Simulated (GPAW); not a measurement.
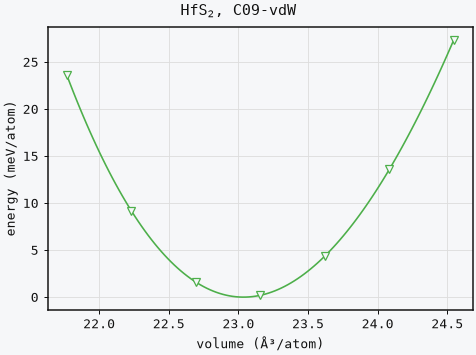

The figure shows the energy against volume for HfS₂, space group P-3m1 (No. 164).

Structure:
```yaml
crystal:
  lattice:
    - [3.63966, 0.00000, 0.00000]
    - [-1.81983, 3.15204, 0.00000]
    - [0.00000, 0.00000, 6.05556]
  atoms:
    - { symbol: Hf, position: [0.00000, 0.00000, 0.00000] }
    - { symbol: S, position: [0.33333, 0.66667, 0.23605] }
    - { symbol: S, position: [0.66667, 0.33333, 0.76395] }
```

Computed with GPAW 26.7.0: PAW DFT in plane waves, on a grid or in atomic orbitals, no spin polarisation; energies at scaled volumes of the given cell, shape and fractions fixed, counted from the fit's minimum, third-order Birch-Murnaghan fit. Level: C09-vdW.

- k mesh: 6×6×3
- occupations: Fermi–Dirac
- smearing width: 0.05 eV
- potentials: GPAW PAW data sets (gpaw data 1.2.1)
- wave cutoff: 600 eV
- program settings: basis pw

This calculation gives: equilibrium volume 23.04 Å³/atom and bulk modulus 98.5 GPa.

Now the level changes from C09-vdW to vdW-DF. Predict the effect.

The equilibrium volume rises from 23.04 to 24.52 Å³/atom (+6.4 %) and the bulk modulus falls from 98.5 to 87.3 GPa (−11 %).

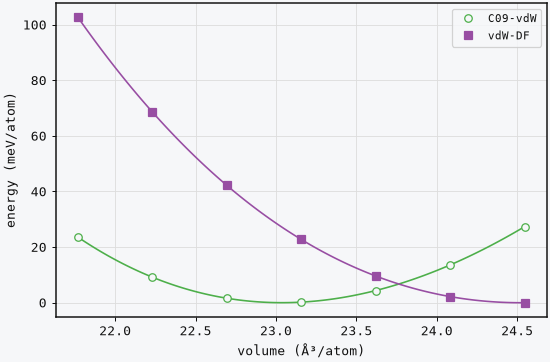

The two results together.

For C09-vdW, limits of the calculation: shape and atomic fractions are frozen while scaling, which makes layered, chain and framework solids too stiff.

For vdW-DF, limits of the calculation: the fit and the printed pressures don't fully agree, or the minimum lies near the end of the range; shape and atomic fractions are frozen while scaling, which makes layered, chain and framework solids too stiff.

V0 and the bulk modulus come from third-order Birch–Murnaghan fits.

Wall times with 3 atoms in the input: C09-vdW equation of state, 69 s on one thread of Intel Xeon 6975P-C (Granite Rapids); vdW-DF equation of state, 90 s on one thread of Intel Xeon Platinum 8488C (Sapphire Rapids). The times give a sense of scale, and aren't a controlled comparison. The hosts were shared with other jobs, which can slow a run.
